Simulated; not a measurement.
# C$_{10}$F: geometry relaxation (part 4 of 4)

The same run, continued: C$_{10}$F (slab, 11 atoms in the cell); DFT PBEsol, scalar-relativistic, plane waves, PAW, spin-polarised; cutoff 420 eV, 12×12×1 k-mesh, Gaussian smearing of 0.05 eV, collinear spins. The structure derives from an entry of the Crystallography Open Database. The input holds or restrains some coordinates. It belongs to a series of runs on one base structure; here: F put at a hollow C-C site.

Geometry of the input (Å; fractional positions):
```
2.4988  0.0000  0.0000
-1.2494  2.1640  0.0000
0.0000  0.0000  27.8443
C  0.3333  0.6667  0.3053
C  0.6667  0.3333  0.3240
C  0.6667  0.3333  0.3800
C  0.3333  0.6667  0.3988
C  0.3333  0.6667  0.4547
C  0.6667  0.3333  0.4675
C  0.6667  0.3333  0.5764
C  0.3333  0.6667  0.5767
C  0.3333  0.6667  0.7160
C  0.6667  0.3333  0.7160
F  0.0000  0.0000  0.6816
```

Output, continued
```
  k-point 1 ↑: bands = ["-21.6939", "-20.0327", "-18.7422", "-17.0214", "-15.3470", "-15.2420", "-10.5866", "-7.3878", "-4.0578", "-3.4519", "-2.5508", "-2.0676", "-1.7993", "-1.2730", "-1.1594", "-0.7608", "-0.3438", "-0.2039", "-0.0216", "0.1614", "0.2920", "0.4277", "0.9196", "1.2360", "3.5641", "6.8410", "7.1778", "7.2963", "7.7271", "8.0372", "8.3140", "8.6431", "8.7179", "9.3446", "9.5566"]
  k-point 2 ↑: bands = ["-21.4140", "-19.5325", "-18.2574", "-16.5564", "-14.8688", "-14.7839", "-10.1532", "-7.0341", "-4.6026", "-3.8185", "-3.6417", "-2.9578", "-2.9000", "-2.5877", "-2.0900", "-1.6301", "-1.4145", "-1.1475", "-1.0715", "-0.7421", "-0.4755", "0.0108", "0.2435", "1.1722", "3.5199", "6.7610", "7.6210", "7.8193", "8.3741", "8.4117", "8.9135", "9.0277", "9.4917", "9.9560", "10.0236"]
  k-point 18 ↓: bands = ["-19.9343", "-13.1325", "-13.1201", "-12.2161", "-11.6932", "-10.3783", "-10.2258", "-9.7325", "-8.7678", "-8.7678", "-8.6923", "-8.6364", "-8.5483", "-7.3322", "-6.6660", "-5.9020", "-5.0805", "-4.7492", "-3.4750", "-3.3706", "-1.5649", "-1.0299", "2.8818", "3.4095", "3.7051", "3.7231", "5.9779", "9.3402", "9.5180", "10.8384", "11.7486", "12.9506", "13.8542", "13.8609", "14.3812"]
--- Relaxed structure (22 steps of the walk, 22 accepted, 0 SCFs on fresh bases) ---
  F+E_penalty+E_count = -3261.18230160 eV   max|allowed force component| = 2.913e-2 eV/Å
  atoms:
    - { symbol: C, position: [0.33333333333333337, 0.6666666666666666, 0.30526909420000004] }
    - { symbol: C, position: [0.6666666666666667, 0.3333333333333333, 0.3240382868000001] }
    - { symbol: C, position: [0.6666666666666667, 0.3333333333333333, 0.37998524340000006] }
    - { symbol: C, position: [0.33333333333333337, 0.6666666666666666, 0.39875443600000005] }
    - { symbol: C, position: [0.33333333333333337, 0.6666666666666666, 0.4547013927000001] }
    - { symbol: C, position: [0.6666666666666667, 0.3333333333333333, 0.47322114869017723] }
    - { symbol: C, position: [0.6666666666666667, 0.3333333333333333, 0.5306342158333014] }
    - { symbol: C, position: [0.33333333333333337, 0.6666666666666666, 0.5469843985521107] }
    - { symbol: C, position: [0.33333333333333337, 0.6666666666666666, 0.7061738685276755] }
    - { symbol: C, position: [0.6666666666666667, 0.3333333333333333, 0.7061633544759475] }
    - { symbol: F, position: [-4.578135774522676e-28, 3.431738222390786e-17, 0.598348860797351] }
--- Löwdin populations: 11 sites ---
  site symbol       q [e]    m [muB]
     0      C      3.9511     0.8926
     1      C      4.0061    -0.0615
     2      C      3.9838     0.1057
     3      C      3.9848     0.0003
     4      C      3.9885     0.0142
     5      C      3.9816    -0.0004
     6      C      3.9704     0.0031
     7      C      3.6904    -0.0015
     8      C      3.9380     0.0000
     9      C      3.9382     0.0000
    10      F      7.2997     0.0023
  spilling = 0.005688 (of n_electrons = 47.000000)
```

File populations.tsv
```
# site	symbol	l	j	q_up	q_dn
# orbitals = lowdin
# n_electrons = 47.000000
# spilling = 0.005688
0	C	0_2S	-	0.590363	0.459315
0	C	1_2P	-	1.831461	1.069931
1	C	0_2S	-	0.466212	0.475989
1	C	1_2P	-	1.506112	1.557830
2	C	0_2S	-	0.486176	0.464959
2	C	1_2P	-	1.558550	1.474111
3	C	0_2S	-	0.473039	0.470475
3	C	1_2P	-	1.519490	1.521764
4	C	0_2S	-	0.471804	0.469160
4	C	1_2P	-	1.529548	1.517944
5	C	0_2S	-	0.477357	0.476597
5	C	1_2P	-	1.513257	1.514436
6	C	0_2S	-	0.470583	0.470102
6	C	1_2P	-	1.516159	1.513579
7	C	0_2S	-	0.488460	0.488350
7	C	1_2P	-	1.355985	1.357634
8	C	0_2S	-	0.459491	0.459490
8	C	1_2P	-	1.509541	1.509521
9	C	0_2S	-	0.459479	0.459478
9	C	1_2P	-	1.509650	1.509609
10	F	0_2S	-	0.981441	0.981511
10	F	1_2P	-	2.669559	2.667175
```

Trajectory as extended XYZ (Å, eV, eV/Å), 9 of the 22 frames kept, from step=1 to step=22
```
11
Lattice="2.4988 0.0000 0.0000 -1.2494 2.1640 0.0000 0.0000 0.0000 27.8443" Properties=species:S:1:pos:R:3:forces:R:3 step=1 energy=-3253.24778
C     0.0000    1.4427    8.5000    0.0000   0.0000   3.5007
C     1.2494    0.7213    9.0226    0.0000   0.0000  -4.4351
C     1.2494    0.7213   10.5804    0.0000   0.0000   1.3184
C     0.0000    1.4427   11.1030    0.0000   0.0000  -2.9117
C     0.0000    1.4427   12.6608    0.0000   0.0000   2.5357
C     1.2494    0.7213   13.0178    0.0000   0.0000  -0.0048
C     1.2494    0.7213   16.0481    0.0000   0.0000  -0.0449
C     0.0000    1.4427   16.0568    0.0000   0.0000  -0.0481
C     0.0000    1.4427   19.9377    0.0000   0.0000   8.3862
C     1.2494    0.7213   19.9378    0.0000   0.0000   8.3855
F     0.0000    0.0000   18.9778    0.0000   0.0000 -16.6807
11
Lattice="2.4988 0.0000 0.0000 -1.2494 2.1640 0.0000 0.0000 0.0000 27.8443" Properties=species:S:1:pos:R:3:forces:R:3 step=4 energy=-3258.92783
C     0.0000    1.4427    8.5000    0.0000   0.0000   3.5489
C     1.2494    0.7213    9.0226    0.0000   0.0000  -4.4882
C     1.2494    0.7213   10.5804    0.0000   0.0000   1.2875
C     0.0000    1.4427   11.1030    0.0000   0.0000  -2.7751
C     0.0000    1.4427   12.6608    0.0000   0.0000   2.4295
C     1.2494    0.7213   13.0213    0.0000   0.0000   0.0886
C     1.2494    0.7213   15.8985    0.0000   0.0000  -0.0997
C     0.0000    1.4427   15.9089    0.0000   0.0000   0.0759
C     0.0000    1.4427   20.2450    0.0000   0.0000   0.7525
C     1.2494    0.7213   20.2450    0.0000   0.0000   0.7512
F     0.0000    0.0000   18.4978    0.0000   0.0000  -1.5712
11
Lattice="2.4988 0.0000 0.0000 -1.2494 2.1640 0.0000 0.0000 0.0000 27.8443" Properties=species:S:1:pos:R:3:forces:R:3 step=6 energy=-3259.73916
C     0.0000    1.4427    8.5000    0.0000   0.0000   3.3669
C     1.2494    0.7213    9.0226    0.0000   0.0000  -4.1397
C     1.2494    0.7213   10.5804    0.0000   0.0000   0.9931
C     0.0000    1.4427   11.1030    0.0000   0.0000  -2.2037
C     0.0000    1.4427   12.6608    0.0000   0.0000   2.1507
C     1.2494    0.7213   13.0527    0.0000   0.0000  -0.0307
C     1.2494    0.7213   15.8566    0.0000   0.0000  -0.2766
C     0.0000    1.4427   15.8765    0.0000   0.0000  -0.1891
C     0.0000    1.4427   20.4299    0.0000   0.0000   0.1448
C     1.2494    0.7213   20.4297    0.0000   0.0000   0.1479
F     0.0000    0.0000   18.1082    0.0000   0.0000   0.0365
11
Lattice="2.4988 0.0000 0.0000 -1.2494 2.1640 0.0000 0.0000 0.0000 27.8443" Properties=species:S:1:pos:R:3:forces:R:3 step=9 energy=-3259.82630
C     0.0000    1.4427    8.5000    0.0000   0.0000   3.3266
C     1.2494    0.7213    9.0226    0.0000   0.0000  -4.0670
C     1.2494    0.7213   10.5804    0.0000   0.0000   0.9006
C     0.0000    1.4427   11.1030    0.0000   0.0000  -2.0757
C     0.0000    1.4427   12.6608    0.0000   0.0000   1.7296
C     1.2494    0.7213   13.0502    0.0000   0.0000   0.2099
C     1.2494    0.7213   15.5050    0.0000   0.0000  -0.1223
C     0.0000    1.4427   15.5562    0.0000   0.0000   0.1128
C     0.0000    1.4427   20.5056    0.0000   0.0000   0.0017
C     1.2494    0.7213   20.5057    0.0000   0.0000   0.0007
F     0.0000    0.0000   17.8929    0.0000   0.0000  -0.0170
11
Lattice="2.4988 0.0000 0.0000 -1.2494 2.1640 0.0000 0.0000 0.0000 27.8443" Properties=species:S:1:pos:R:3:forces:R:3 step=11 energy=-3259.85168
C     0.0000    1.4427    8.5000    0.0000   0.0000   3.2868
C     1.2494    0.7213    9.0226    0.0000   0.0000  -4.0176
C     1.2494    0.7213   10.5804    0.0000   0.0000   0.8745
C     0.0000    1.4427   11.1030    0.0000   0.0000  -1.7722
C     0.0000    1.4427   12.6608    0.0000   0.0000   1.5631
C     1.2494    0.7213   13.0719    0.0000   0.0000   0.2375
C     1.2494    0.7213   15.3256    0.0000   0.0000  -0.3057
C     0.0000    1.4427   15.4186    0.0000   0.0000   0.2547
C     0.0000    1.4427   20.4007    0.0000   0.0000  -0.0243
C     1.2494    0.7213   20.4008    0.0000   0.0000  -0.0251
F     0.0000    0.0000   17.6812    0.0000   0.0000  -0.0716
11
Lattice="2.4988 0.0000 0.0000 -1.2494 2.1640 0.0000 0.0000 0.0000 27.8443" Properties=species:S:1:pos:R:3:forces:R:3 step=14 energy=-3260.22821
C     0.0000    1.4427    8.5000    0.0000   0.0000   3.2014
C     1.2494    0.7213    9.0226    0.0000   0.0000  -3.8308
C     1.2494    0.7213   10.5804    0.0000   0.0000   0.7620
C     0.0000    1.4427   11.1030    0.0000   0.0000  -1.0581
C     0.0000    1.4427   12.6608    0.0000   0.0000   0.8677
C     1.2494    0.7213   13.1224    0.0000   0.0000   0.7918
C     1.2494    0.7213   15.0639    0.0000   0.0000  -1.8374
C     0.0000    1.4427   15.2595    0.0000   0.0000   2.2397
C     0.0000    1.4427   19.9960    0.0000   0.0000  -0.0398
C     1.2494    0.7213   19.9961    0.0000   0.0000  -0.0418
F     0.0000    0.0000   17.1340    0.0000   0.0000  -1.0547
11
Lattice="2.4988 0.0000 0.0000 -1.2494 2.1640 0.0000 0.0000 0.0000 27.8443" Properties=species:S:1:pos:R:3:forces:R:3 step=17 energy=-3261.11413
C     0.0000    1.4427    8.5000    0.0000   0.0000   3.1852
C     1.2494    0.7213    9.0226    0.0000   0.0000  -3.6806
C     1.2494    0.7213   10.5804    0.0000   0.0000   0.6254
C     0.0000    1.4427   11.1030    0.0000   0.0000  -0.3526
C     0.0000    1.4427   12.6608    0.0000   0.0000  -0.6887
C     1.2494    0.7213   13.1654    0.0000   0.0000  -0.6781
C     1.2494    0.7213   14.6904    0.0000   0.0000   1.5611
C     0.0000    1.4427   15.1709    0.0000   0.0000  -0.0875
C     0.0000    1.4427   20.2129    0.0000   0.0000  -0.0092
C     1.2494    0.7213   20.2128    0.0000   0.0000  -0.0075
F     0.0000    0.0000   16.5711    0.0000   0.0000   0.1325
11
Lattice="2.4988 0.0000 0.0000 -1.2494 2.1640 0.0000 0.0000 0.0000 27.8443" Properties=species:S:1:pos:R:3:forces:R:3 step=19 energy=-3261.17475
C     0.0000    1.4427    8.5000    0.0000   0.0000   3.1781
C     1.2494    0.7213    9.0226    0.0000   0.0000  -3.6824
C     1.2494    0.7213   10.5804    0.0000   0.0000   0.6547
C     0.0000    1.4427   11.1030    0.0000   0.0000  -0.3605
C     0.0000    1.4427   12.6608    0.0000   0.0000  -0.0001
C     1.2494    0.7213   13.1719    0.0000   0.0000  -0.0045
C     1.2494    0.7213   14.7618    0.0000   0.0000  -0.1074
C     0.0000    1.4427   15.2116    0.0000   0.0000   0.1727
C     0.0000    1.4427   20.0172    0.0000   0.0000   0.0002
C     1.2494    0.7213   20.0177    0.0000   0.0000  -0.0194
F     0.0000    0.0000   16.6278    0.0000   0.0000   0.1686
11
Lattice="2.4988 0.0000 0.0000 -1.2494 2.1640 0.0000 0.0000 0.0000 27.8443" Properties=species:S:1:pos:R:3:forces:R:3 step=22 energy=-3261.18230
C     0.0000    1.4427    8.5000    0.0000   0.0000   3.1728
C     1.2494    0.7213    9.0226    0.0000   0.0000  -3.6801
C     1.2494    0.7213   10.5804    0.0000   0.0000   0.6667
C     0.0000    1.4427   11.1030    0.0000   0.0000  -0.3430
C     0.0000    1.4427   12.6608    0.0000   0.0000   0.2208
C     1.2494    0.7213   13.1765    0.0000   0.0000  -0.0030
C     1.2494    0.7213   14.7751    0.0000   0.0000   0.0085
C     0.0000    1.4427   15.2304    0.0000   0.0000  -0.0171
C     0.0000    1.4427   19.6629    0.0000   0.0000  -0.0025
C     1.2494    0.7213   19.6626    0.0000   0.0000   0.0061
F     0.0000    0.0000   16.6606    0.0000   0.0000  -0.0291
```

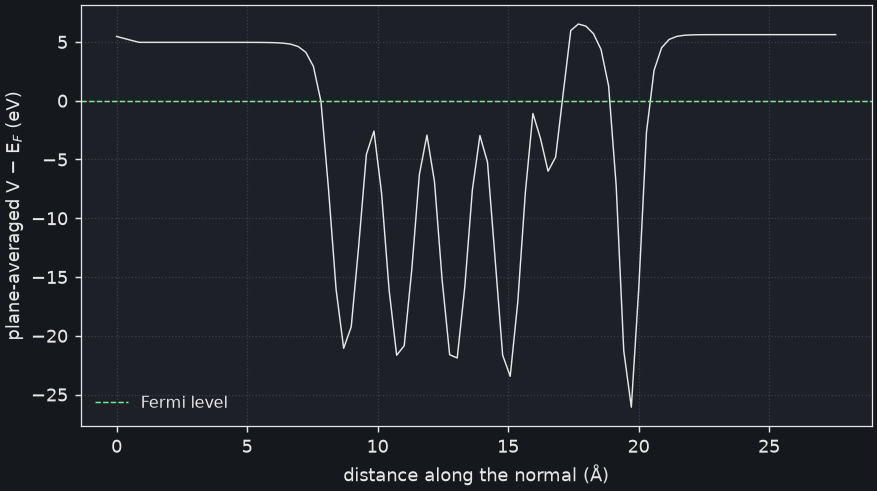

Figure 1. Plane average of the electrostatic potential energy of an electron across the cell, from the Fermi level. The vacuum level lies 5.62 eV above the Fermi level on the upper side and 4.97 eV on the lower.

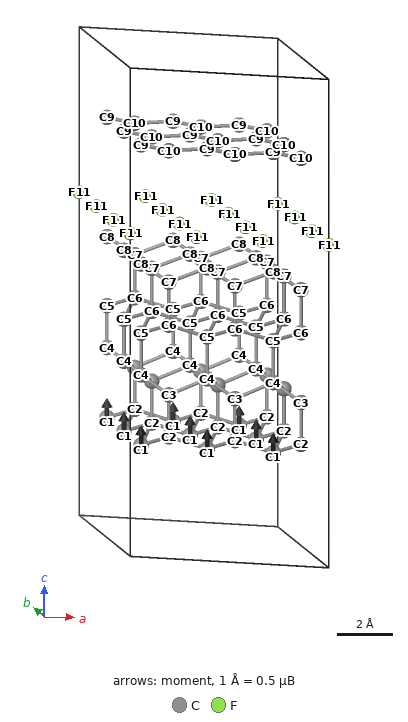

Figure 2. Magnetic moments of the sites as black arrows (ball-and-stick view of the 3 × 3 repeat of the cell, with the vacuum cut short, seen slightly off an axis; atoms are numbered from 1 in the order of the input); small moments hardly show. The run is collinear, so the axis drawn is arbitrary. Site moments: C1 (0.37 μB); C3 (0.06 μB). They are counted near the atoms and needn't add up to the moment of the cell.

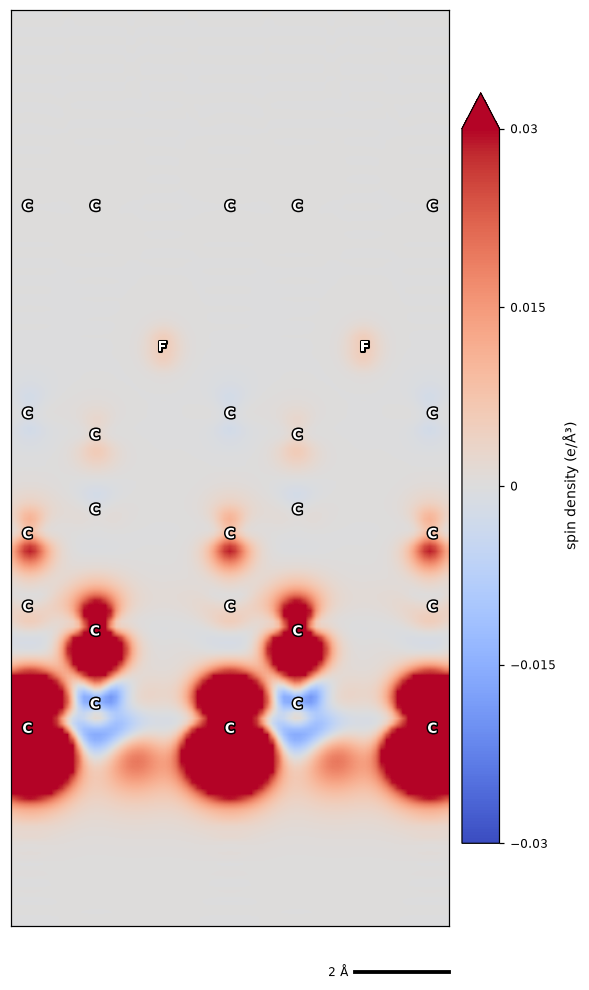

Figure 3. Spin density (up minus down) on the (110) plane of the calculation cell, a cut from vacuum to vacuum. The section cuts through C and F sites. The largest spin moments sit on C: +0.4 μB in one cell of 11 atoms. The cell of the calculation (11 atoms) carries 1.0 μB net. The fields are those of the smooth PAW valence density.

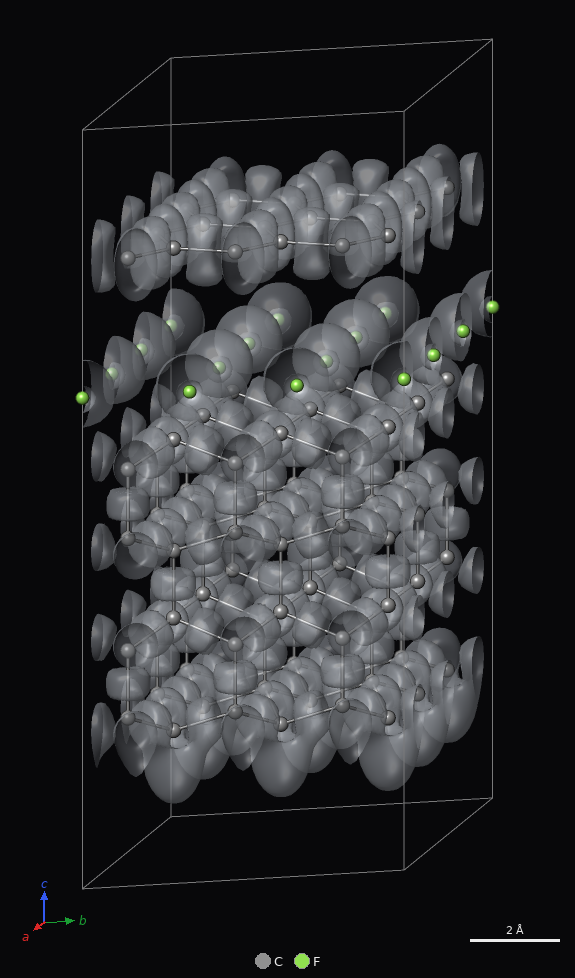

Figure 4. Isosurface of the electron localisation function at 0.7 (grey), seen slightly off an axis. Only the valence region is drawn (cores and ρ < 0.01 e/Å³ removed). Sticks mark near contacts. Profiles from the grid: C–C (1.44 Å): the ELF peaks at about 0.95 between the atoms (a shared electron pair).

Key numbers

```json
{"quantity": "outcome", "value": "converged under the restraints of the input"}
{"quantity": "electrons treated", "value": "47"}
{"quantity": "free energy", "value": "−3261.1823 eV"}
{"quantity": "work function, top face", "value": "5.62 eV"}
{"quantity": "work function, bottom face", "value": "4.97 eV"}
{"quantity": "Fermi energy", "value": "2.444 eV"}
{"quantity": "gap on the k-point mesh", "value": "none (metallic)"}
{"quantity": "net moment of the cell", "value": "0.96 μB"}
{"quantity": "integrated absolute moment", "value": "0.99 μB"}
{"quantity": "final volume", "value": "150.57 Å³"}
{"quantity": "work function (upper face)", "value": "5.62 eV"}
{"quantity": "largest force (length of the vector) at the end, held atoms and coordinates included", "value": "3.680 eV/Å"}
{"quantity": "hardware", "value": "2 threads of Intel Xeon (Granite Rapids), 192 GiB of memory available, shared host"}
{"quantity": "wall time", "value": "4.2 min (CPU time 8.2 min)"}
{"quantity": "peak memory", "value": "0.51 GiB"}
```

Notes

The electronic state found may not be the lowest one. Notes on the run: a screening estimate came out negative during mixing; the exchange-correlation potential is rough where the density is thin.
